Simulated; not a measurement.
Geometry relaxation of Nb₆N₇ (part 4 of 4)

Continued. System: Nb₆N₇ (slab, 26 atoms in the cell). Method: DFT PBE+D3(BJ), scalar-relativistic, plane waves, PAW, no spin polarisation; cutoff 420 eV, 4×4×1 k-mesh, Gaussian smearing of 0.1 eV. The structure derives from an entry of the Crystallography Open Database. The input holds or restrains some coordinates. It belongs to a series of runs on one base structure; here: 1 N2 a cell, tilted, over a bridge Nb-Nb site.

**Trajectory as extended XYZ, continued**
```
26
Lattice="6.2012 0.0000 0.0000 -3.1006 5.3704 0.0000 0.0000 0.0000 24.7346" Properties=species:S:1:pos:R:3:forces:R:3 step=14 energy=-60025.69585
Nb    0.0000    1.7901    8.0000   -0.0172  -0.1735   0.5052
Nb   -1.5503    4.4753    8.0000    0.0043  -0.1609   0.8509
Nb    3.1006    1.7901    8.0000    0.0335  -0.1360   0.5692
Nb    1.5503    4.4753    8.0000    0.0092  -0.1451   0.9106
N     1.5503    0.8951    9.2658    0.0106  -0.1495  -0.9787
N     0.0000    3.5802    9.2658   -0.0148   0.1196  -1.2366
N     4.6509    0.8951    9.2658   -0.0129  -0.0890  -1.0751
N     3.1006    3.5802    9.2658    0.0204   0.0940  -1.3176
Nb    1.5503    2.6852   10.5316    0.1256   0.6255   0.8202
Nb    3.1006    0.0000   10.5316    0.1276  -0.1699   0.1058
Nb   -1.5503    2.6852   10.5316   -0.1390   0.4702   0.6482
Nb    0.0000    0.0000   10.5316   -0.1382  -0.2803   0.1956
N     3.1017    1.6800   11.7849   -0.0176  -0.0056  -0.0079
N     1.5430    4.5794   11.7824    0.0007  -0.0079   0.0024
N    -0.0002    1.6905   11.7890    0.0184  -0.0055  -0.0060
N    -1.5376    4.5671   11.7796   -0.0053   0.0220   0.0094
Nb    3.0931    3.5037   12.9383    0.0253  -0.0017  -0.0025
Nb    4.6581    0.8474   13.3959    0.0018   0.0055   0.0035
Nb    0.0241    3.4938   12.9897   -0.0332   0.0039  -0.0035
Nb    1.5586    0.8367   13.4027    0.0003  -0.0079  -0.0059
N    -1.5440    2.6617   14.0319    0.0061  -0.0034   0.0010
N     0.0043   -0.0502   14.1408    0.0027   0.0081  -0.0018
N     1.5519    2.6518   14.0526   -0.0015  -0.0021   0.0100
N     3.1076   -0.0533   14.1479   -0.0076  -0.0072   0.0027
N    -1.4876    3.5678   17.1097   -0.0025  -0.0047  -0.0017
N    -1.5700    4.6606   16.9919    0.0031   0.0014   0.0026
26
Lattice="6.2012 0.0000 0.0000 -3.1006 5.3704 0.0000 0.0000 0.0000 24.7346" Properties=species:S:1:pos:R:3:forces:R:3 step=16 energy=-60025.69517 accepted=F
Nb    0.0000    1.7901    8.0000   -0.0009  -0.1782   0.5015
Nb   -1.5503    4.4753    8.0000    0.0036  -0.1589   0.8685
Nb    3.1006    1.7901    8.0000    0.0135  -0.1374   0.5700
Nb    1.5503    4.4753    8.0000    0.0090  -0.1551   0.8875
N     1.5503    0.8951    9.2658    0.0114  -0.1319  -1.0089
N     0.0000    3.5802    9.2658   -0.0057   0.1217  -1.2368
N     4.6509    0.8951    9.2658   -0.0109  -0.1134  -1.0416
N     3.1006    3.5802    9.2658    0.0082   0.0929  -1.3211
Nb    1.5503    2.6852   10.5316    0.1300   0.5815   0.7697
Nb    3.1006    0.0000   10.5316    0.0412  -0.1710   0.1054
Nb   -1.5503    2.6852   10.5316   -0.1431   0.5261   0.7153
Nb    0.0000    0.0000   10.5316   -0.0458  -0.2782   0.1928
N     3.1008    1.6787   11.7835   -0.0002   0.0023   0.0040
N     1.5430    4.5758   11.7837    0.0019  -0.0022  -0.0073
N     0.0004    1.6896   11.7881    0.0031  -0.0018   0.0009
N    -1.5379    4.5718   11.7824   -0.0031   0.0029  -0.0019
Nb    3.1029    3.5011   12.9375   -0.0101   0.0059  -0.0013
Nb    4.6579    0.8404   13.3982   -0.0013  -0.0016   0.0036
Nb    0.0125    3.4917   12.9903   -0.0085   0.0061  -0.0087
Nb    1.5584    0.8386   13.4001   -0.0022   0.0104   0.0062
N    -1.5443    2.6570   14.0364    0.0032  -0.0103   0.0022
N     0.0057   -0.0505   14.1417   -0.0129  -0.0009   0.0036
N     1.5505    2.6545   14.0470    0.0084  -0.0041  -0.0055
N     3.1056   -0.0549   14.1485    0.0125  -0.0044   0.0040
N    -1.5516    3.5117   17.0989    0.0067   0.6016  -0.0443
N    -1.5391    4.6150   17.0149   -0.0080  -0.6021   0.0424
26
Lattice="6.2012 0.0000 0.0000 -3.1006 5.3704 0.0000 0.0000 0.0000 24.7346" Properties=species:S:1:pos:R:3:forces:R:3 step=17 energy=-60025.69627
Nb    0.0000    1.7901    8.0000   -0.0065  -0.1770   0.5022
Nb   -1.5503    4.4753    8.0000    0.0029  -0.1599   0.8638
Nb    3.1006    1.7901    8.0000    0.0190  -0.1376   0.5685
Nb    1.5503    4.4753    8.0000    0.0084  -0.1520   0.8943
N     1.5503    0.8951    9.2658    0.0108  -0.1367  -0.9995
N     0.0000    3.5802    9.2658   -0.0091   0.1206  -1.2379
N     4.6509    0.8951    9.2658   -0.0122  -0.1057  -1.0504
N     3.1006    3.5802    9.2658    0.0119   0.0927  -1.3196
Nb    1.5503    2.6852   10.5316    0.1271   0.5927   0.7850
Nb    3.1006    0.0000   10.5316    0.0635  -0.1705   0.1085
Nb   -1.5503    2.6852   10.5316   -0.1400   0.5136   0.7037
Nb    0.0000    0.0000   10.5316   -0.0718  -0.2762   0.1920
N     3.0999    1.6791   11.7843    0.0024   0.0019  -0.0015
N     1.5429    4.5765   11.7829    0.0016   0.0014   0.0014
N     0.0012    1.6896   11.7883   -0.0007  -0.0010   0.0006
N    -1.5387    4.5717   11.7817    0.0002  -0.0003   0.0077
Nb    3.0991    3.5025   12.9382    0.0057  -0.0108  -0.0004
Nb    4.6572    0.8425   13.3978   -0.0091   0.0005  -0.0027
Nb    0.0150    3.4928   12.9894   -0.0182  -0.0023  -0.0054
Nb    1.5577    0.8377   13.4028    0.0015   0.0117   0.0006
N    -1.5444    2.6578   14.0354   -0.0002   0.0016  -0.0007
N     0.0039   -0.0504   14.1426    0.0020  -0.0004  -0.0012
N     1.5502    2.6541   14.0489    0.0082  -0.0093  -0.0056
N     3.1061   -0.0553   14.1493    0.0034   0.0050  -0.0043
N    -1.5219    3.5448   17.1033   -0.0062   0.2262  -0.0216
N    -1.5469    4.6433   16.9989    0.0055  -0.2283   0.0223
26
Lattice="6.2012 0.0000 0.0000 -3.1006 5.3704 0.0000 0.0000 0.0000 24.7346" Properties=species:S:1:pos:R:3:forces:R:3 step=18 energy=-60025.69643
Nb    0.0000    1.7901    8.0000   -0.0046  -0.1768   0.5007
Nb   -1.5503    4.4753    8.0000    0.0025  -0.1598   0.8638
Nb    3.1006    1.7901    8.0000    0.0155  -0.1381   0.5666
Nb    1.5503    4.4753    8.0000    0.0076  -0.1544   0.8889
N     1.5503    0.8951    9.2658    0.0102  -0.1356  -1.0053
N     0.0000    3.5802    9.2658   -0.0072   0.1214  -1.2393
N     4.6509    0.8951    9.2658   -0.0111  -0.1109  -1.0469
N     3.1006    3.5802    9.2658    0.0092   0.0938  -1.3204
Nb    1.5503    2.6852   10.5316    0.1233   0.5880   0.7694
Nb    3.1006    0.0000   10.5316    0.0504  -0.1758   0.1007
Nb   -1.5503    2.6852   10.5316   -0.1355   0.5240   0.7017
Nb    0.0000    0.0000   10.5316   -0.0575  -0.2763   0.1849
N     3.1003    1.6792   11.7829   -0.0001  -0.0042   0.0074
N     1.5428    4.5761   11.7829    0.0015  -0.0004  -0.0078
N     0.0005    1.6895   11.7876    0.0031  -0.0029  -0.0006
N    -1.5391    4.5718   11.7822    0.0005   0.0036  -0.0063
Nb    3.0998    3.5012   12.9370    0.0005   0.0183   0.0064
Nb    4.6562    0.8428   13.3959    0.0114  -0.0255   0.0090
Nb    0.0127    3.4924   12.9881   -0.0111   0.0073  -0.0070
Nb    1.5575    0.8387   13.4004   -0.0187  -0.0111   0.0050
N    -1.5452    2.6575   14.0348    0.0043   0.0082   0.0105
N     0.0038   -0.0502   14.1399   -0.0057   0.0023   0.0026
N     1.5504    2.6538   14.0463    0.0027   0.0111   0.0081
N     3.1054   -0.0547   14.1468    0.0101  -0.0045   0.0091
N    -1.5348    3.5348   17.1037   -0.0007   0.1114  -0.0098
N    -1.5377    4.6335   17.0059   -0.0005  -0.1138   0.0086
26
Lattice="6.2012 0.0000 0.0000 -3.1006 5.3704 0.0000 0.0000 0.0000 24.7346" Properties=species:S:1:pos:R:3:forces:R:3 step=19 energy=-60025.69673
Nb    0.0000    1.7901    8.0000   -0.0004  -0.1662   0.5222
Nb   -1.5503    4.4753    8.0000    0.0002  -0.1602   0.8716
Nb    3.1006    1.7901    8.0000    0.0017  -0.1584   0.5346
Nb    1.5503    4.4753    8.0000    0.0012  -0.1616   0.8759
N     1.5503    0.8951    9.2658    0.0024  -0.1252  -1.0188
N     0.0000    3.5802    9.2658   -0.0016   0.1101  -1.2733
N     4.6509    0.8951    9.2658   -0.0016  -0.1250  -1.0270
N     3.1006    3.5802    9.2658    0.0020   0.1048  -1.2890
Nb    1.5503    2.6852   10.5316    0.0251   0.5655   0.7568
Nb    3.1006    0.0000   10.5316    0.0038  -0.2105   0.1428
Nb   -1.5503    2.6852   10.5316   -0.0250   0.5571   0.7538
Nb    0.0000    0.0000   10.5316   -0.0031  -0.2295   0.1584
N     3.1003    1.6816   11.7854   -0.0014   0.0057  -0.0054
N     1.5488    4.5758   11.7837    0.0002  -0.0073  -0.0067
N     0.0006    1.6836   11.7861    0.0007   0.0047  -0.0048
N    -1.5481    4.5755   11.7839   -0.0006  -0.0036  -0.0012
Nb    3.1010    3.4966   12.9556   -0.0046  -0.0086   0.0203
Nb    4.6518    0.8369   13.3997    0.0018   0.0133   0.0073
Nb    0.0015    3.4945   12.9654    0.0032  -0.0057   0.0165
Nb    1.5516    0.8391   13.4042   -0.0015   0.0134  -0.0015
N    -1.5492    2.6539   14.0376   -0.0011   0.0086  -0.0102
N     0.0005   -0.0534   14.1463   -0.0017  -0.0117  -0.0027
N     1.5503    2.6554   14.0431    0.0011   0.0048  -0.0117
N     3.1019   -0.0542   14.1476    0.0003  -0.0131  -0.0029
N    -1.5388    3.5302   17.1256    0.0001  -0.0010  -0.0039
N    -1.5351    4.6263   17.0099   -0.0009  -0.0005  -0.0009
26
Lattice="6.2012 0.0000 0.0000 -3.1006 5.3704 0.0000 0.0000 0.0000 24.7346" Properties=species:S:1:pos:R:3:forces:R:3 step=20 energy=-60025.69673
Nb    0.0000    1.7901    8.0000   -0.0004  -0.1662   0.5221
Nb   -1.5503    4.4753    8.0000    0.0002  -0.1602   0.8716
Nb    3.1006    1.7901    8.0000    0.0017  -0.1584   0.5346
Nb    1.5503    4.4753    8.0000    0.0012  -0.1616   0.8759
N     1.5503    0.8951    9.2658    0.0024  -0.1252  -1.0188
N     0.0000    3.5802    9.2658   -0.0016   0.1101  -1.2733
N     4.6509    0.8951    9.2658   -0.0017  -0.1250  -1.0270
N     3.1006    3.5802    9.2658    0.0020   0.1048  -1.2890
Nb    1.5503    2.6852   10.5316    0.0254   0.5656   0.7569
Nb    3.1006    0.0000   10.5316    0.0038  -0.2104   0.1427
Nb   -1.5503    2.6852   10.5316   -0.0253   0.5570   0.7538
Nb    0.0000    0.0000   10.5316   -0.0031  -0.2296   0.1585
N     3.1003    1.6816   11.7854   -0.0014   0.0057  -0.0054
N     1.5488    4.5758   11.7837    0.0003  -0.0073  -0.0067
N     0.0006    1.6836   11.7861    0.0007   0.0047  -0.0048
N    -1.5481    4.5755   11.7839   -0.0007  -0.0036  -0.0011
Nb    3.1010    3.4966   12.9556   -0.0047  -0.0086   0.0200
Nb    4.6518    0.8369   13.3997    0.0018   0.0132   0.0073
Nb    0.0015    3.4945   12.9654    0.0033  -0.0057   0.0169
Nb    1.5516    0.8391   13.4042   -0.0015   0.0134  -0.0015
N    -1.5492    2.6539   14.0376   -0.0012   0.0086  -0.0102
N     0.0005   -0.0534   14.1463   -0.0017  -0.0118  -0.0028
N     1.5503    2.6554   14.0431    0.0011   0.0049  -0.0117
N     3.1019   -0.0542   14.1476    0.0002  -0.0131  -0.0029
N    -1.5388    3.5302   17.1256    0.0002  -0.0009  -0.0040
N    -1.5351    4.6263   17.0099   -0.0009  -0.0005  -0.0010
```

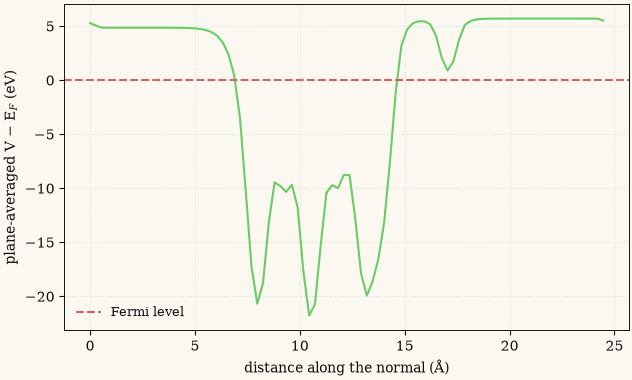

*Plane average of the electrostatic potential energy of an electron across the cell, from the Fermi level.*

The vacuum level lies 5.70 eV above the Fermi level on the upper side and 4.86 eV on the lower.

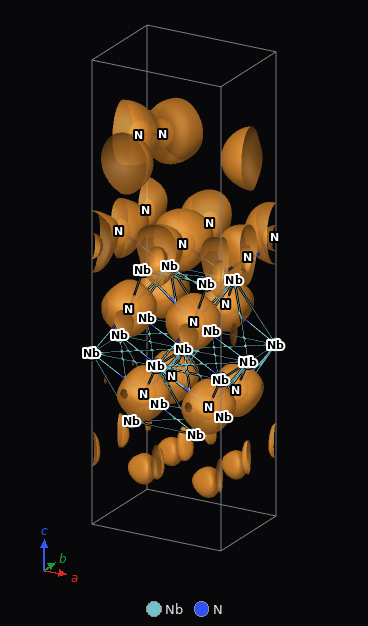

*Isosurface of the ELF at 0.65 (orange), seen slightly off an axis. Only the valence region is drawn (cores and ρ < 0.01 e/Å³ removed). Sticks mark near contacts.*

Along the contacts the grid gives the following. N–N (1.10 Å): the ELF peaks at about 0.85 between the atoms (inside overlapping PAW spheres, so only a guide); a multiple bond by its length, whose ELF region spreads away from the axis. Nb–N (1.93 Å): the ELF peaks at about 0.80 in the valence shell of N, 0.6 Å from its nucleus, and drops to about 0.35 between the two atoms. The fields are those of the smooth PAW valence density.

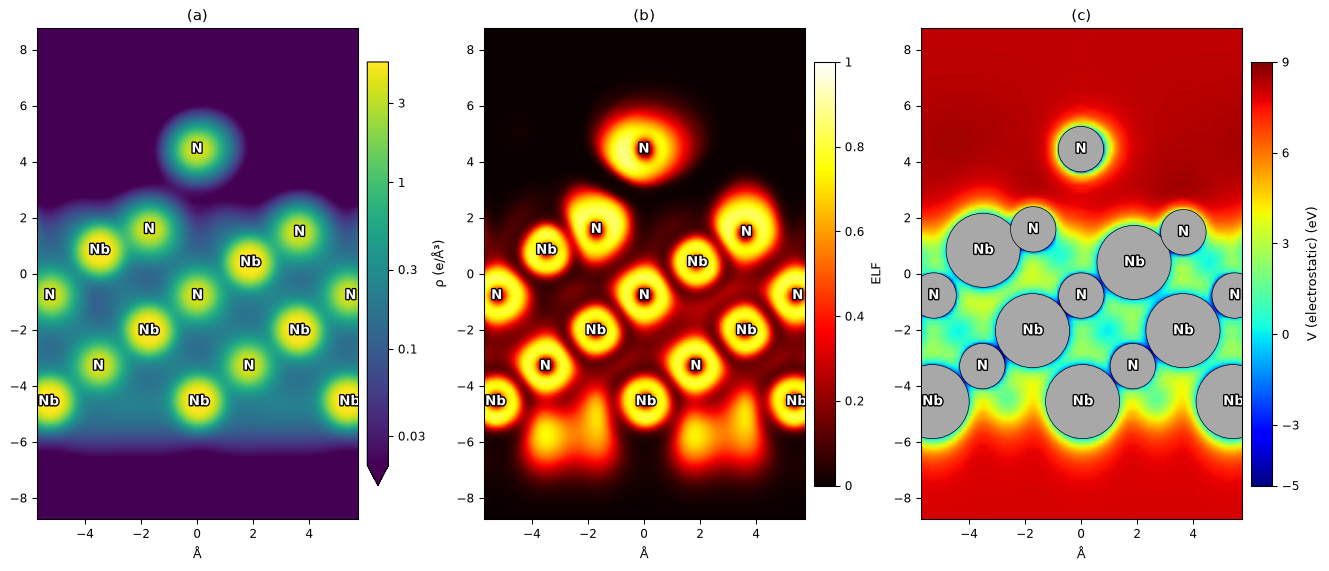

*(a) valence electron density; (b) ELF; (c) electrostatic potential energy of an electron on the (110) plane of the calculation cell, a cut from vacuum to vacuum. Grey discs, where drawn, cover atomic cores.*

Nb–N (1.94 Å): ρ is about 1.1 e/Å³ halfway; the ELF peaks at about 0.80 in the valence shell of N, 0.6 Å from its nucleus, and drops to about 0.35 between the two atoms. Nb–Nb (3.00 Å): ρ at the midpoint is about 0.25 e/Å³; the ELF is about 0.25 at the midpoint (no shared electron pair). Nb–N (2.06 Å): the density is about 0.79 e/Å³ at the midpoint; the ELF peaks at about 0.80 in the valence shell of N, 0.6 Å from its nucleus, and drops to about 0.25 between the two atoms; a polar contact without a shared pair, in a metal. Nb–N (2.15 Å): ρ is about 0.64 e/Å³ halfway; the ELF peaks at about 0.80 in the valence shell of N, 0.6 Å from its nucleus, and drops to about 0.20 between the two atoms; no shared pair; the contact is polar. Nb–N (2.19 Å): the density is about 0.58 e/Å³ at the midpoint; the ELF peaks at about 0.80 in the valence shell of N, 0.6 Å from its nucleus, and drops to about 0.20 between the two atoms (no shared pair; the contact is polar). The density dies away to nearly zero in the vacuum. The strong features right at Nb lie inside the PAW spheres (semicore, d or f shells) and say nothing about bonding.

Cost: the PBE+D3(BJ) relaxation behind this (26 atoms in its input) took 3.4 min on 4 threads of AMD EPYC 9R45 (Zen 5), with a peak memory of 2.8 GiB. Command: `dft run input.yaml --threads 4 --pin off --max-ram 12288MiB --backend cpu --events-out ev --progress --plain --runs-dir out`. The host was shared, so the time is rough. The program was a development build.
